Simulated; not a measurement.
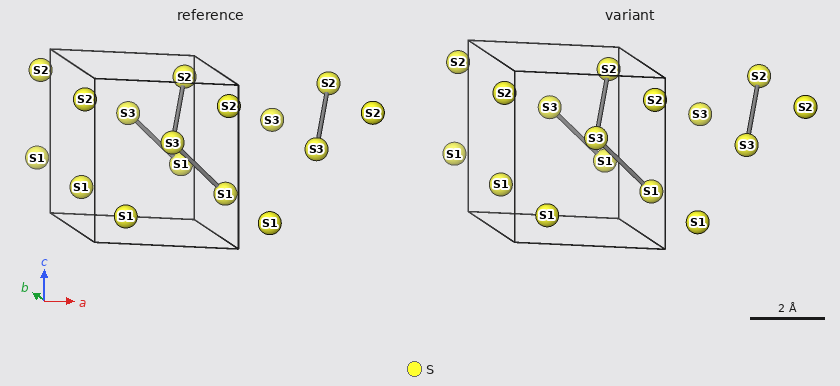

Left: a symmetric starting cell of S (made from another compound by putting S in place of Se). Right: the same structure after one change, at the same scale. The picture is a ball-and-stick view of the cell of the calculation, repeated 2 × 2 × 1 with one cell outlined, seen slightly off an axis.

All numbers below come from DFT PBEsol, scalar-relativistic, plane waves, PAW. (plane-wave cutoff 420 eV; k-point mesh 9 × 9 × 6; occupations gaussian; smearing width 0.02 eV; no spin polarisation)

Question: What distinguishes the right structure from the left one?

Answer: All lengths are scaled by +4.5 % (volume +14.3 %), the atoms keeping their fractional coordinates. No relaxation follows. The starting cell wasn't computed here and needn't be at equilibrium, so the pressure needn't be due to the change alone.

Question: What does the change do?

Answer: The pressure is −8.9 GPa (not all of it need come from the change, since the unchanged cell can be under pressure at this level too). The principal stresses (compression positive) are −13.5 GPa along c and −6.6 GPa across it. The largest forces, 1.7 eV/Å, act on S1, S2 and S3; on S1 it points along −a. Near-neighbour distances before and after: S–S 2.150 → 2.248 Å. The space group stays P3_221 (No. 154).

The PBEsol single point behind this (3 atoms in its input) took 11 s on one thread (processor not recorded). The command was `dft run input.yaml --threads 1 --pin off --max-ram 1331MiB --backend cpu --events-out ev --progress --plain --runs-dir out`. The program was a development build.
